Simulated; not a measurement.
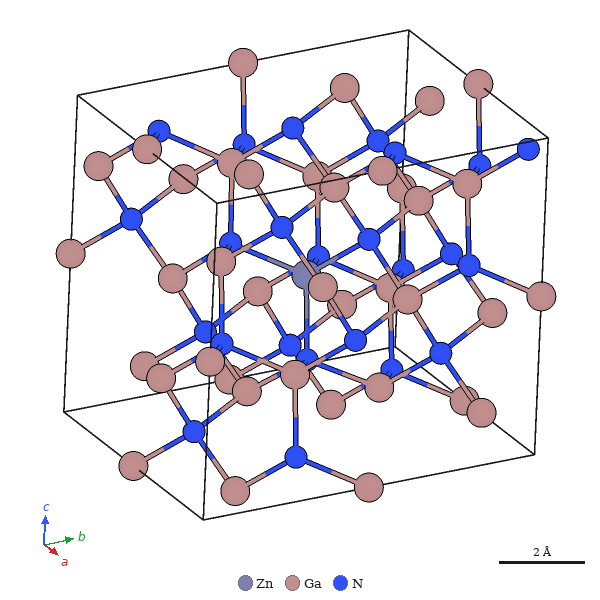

Ball-and-stick representation of a periodic structure, projected slightly off an axis. The wireframe shows the supercell. The host is GaN, in a cell of 48 sites, and the cell carries a charge of -1.

**What kind of defect was put in?**

Zinc on a gallium site (a substitutional impurity). It is bonded to four N in a tetrahedral arrangement at about 2.0 Å.

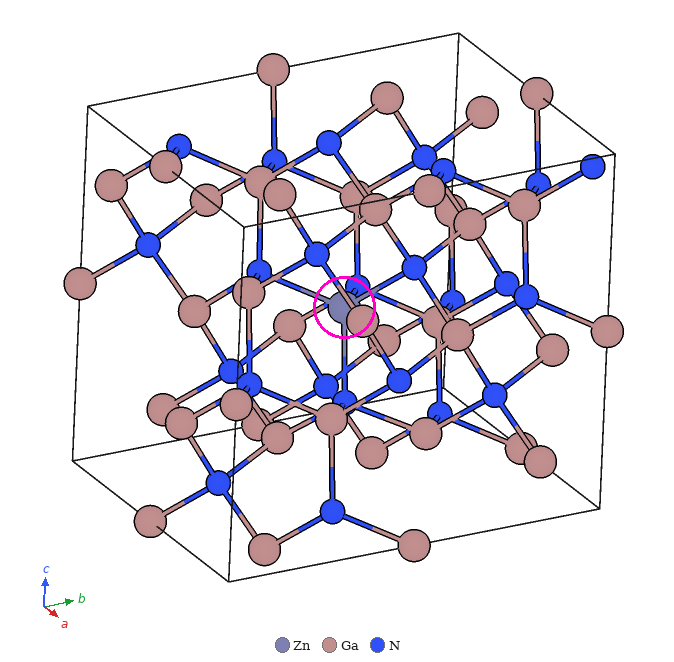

The same cell with a ring at the defect's site.

The atoms were relaxed in the host's cell with DFT PBE, scalar-relativistic, plane waves, PAW.

Timing: a run of the PBE relaxation behind this (48 atoms in its input) took 1.7 min of wall time on 4 threads of Arm Neoverse V1, with a peak memory of 1.8 GiB. The machine was shared, and the program was a development build.
